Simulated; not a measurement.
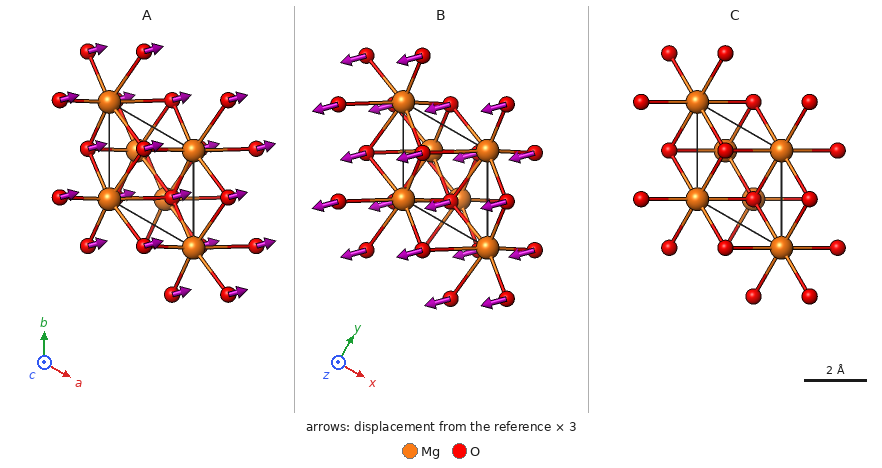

Solid MgO2 (R-3m): the whole O sublattice is shifted rigidly, along Cartesian [1 1 0], all else fixed. Style: ball-and-stick. Shown: the conventional cell (3 times the calculation's cell), repeated 1 × 1 × 1 with one cell outlined, along the c axis. Purple arrows: displacements from the reference. Lengths and directions refer to the drawn axes.

These are results of DFT PBEsol, scalar-relativistic, plane waves, PAW, not measurements. Set-up: plane-wave cutoff 420 eV; k-point mesh 12 × 12 × 12; occupations gaussian; smearing width 0.05 eV; no spin polarisation. Energies (free energies at the smearing named) are counted from the relaxed crystal.

Question: Order these geometries by energy, lowest first.

Answer: Lowest first: C (the displacement 0.00 Å, 0 meV/cell), A (the displacement 0.225 Å, 224 meV/cell), B (the displacement −0.30 Å, 410 meV/cell). Over the whole scan: the lowest computed point lies at the displacement 0.00 Å (0 meV/cell). At the ends of the scan the energy is 410 meV/cell (−0.30 Å) and 410 meV/cell (0.30 Å). A fit over the points gives a curvature at zero of about 8.5 eV/Å² per cell. The well is symmetric. The distortion takes the space group from R-3m to P1.

Run times: 9 of the runs behind this (PBEsol single point; inputs of 3 atoms) took 2.8 to 29 s of wall time each (median 22 s), on one thread of Intel Xeon Platinum 8488C (Sapphire Rapids). Launch command: `dft run input.yaml --threads 1 --pin off --max-ram 2560MiB --backend cpu --events-out ev --progress --plain --runs-dir out`. The hosts were shared, so the times are rough. The program was a development build.
